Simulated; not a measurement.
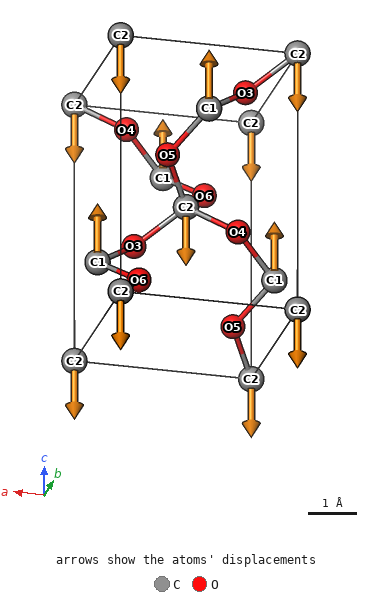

Lattice vibrations of crystalline CO₂, space group I-42d (No. 122), at the zone centre. The optical levels lie at 355 (×2), 548, 662, 706, 800, 866 (×2), 923 (×2), 941, 1083 (×2), 1109, 1117 cm⁻¹. One mode is drawn. Displacements are drawn as orange arrows; their common scale and sign are arbitrary. The picture is a ball-and-stick view of the conventional cell (2 times the calculation's cell), seen from a free direction. Lengths and directions refer to the drawn axes.

Level of theory: DFT LDA, scalar-relativistic, plane waves, PAW. Set-up: plane-wave cutoff 420 eV; k-point mesh 8 × 8 × 8; occupations fixed; no spin polarisation.

Frequencies are those without the non-analytic (LO–TO) term.

To which level does it belong?

Answer. The level at 1117 cm⁻¹. This is the B₁ mode, the highest optical level, Raman-active by symmetry. The O atoms hardly move; all motion is along c; atoms of one kind move against one another, with no net shift of their sublattice.

The LDA phonon run behind this took 12 min (wall time) on 2 threads of Intel Xeon at 2.5 GHz (Skylake/Cascade Lake), with a peak memory of 1.5 GiB. The host was shared with other jobs. The program was a development build.
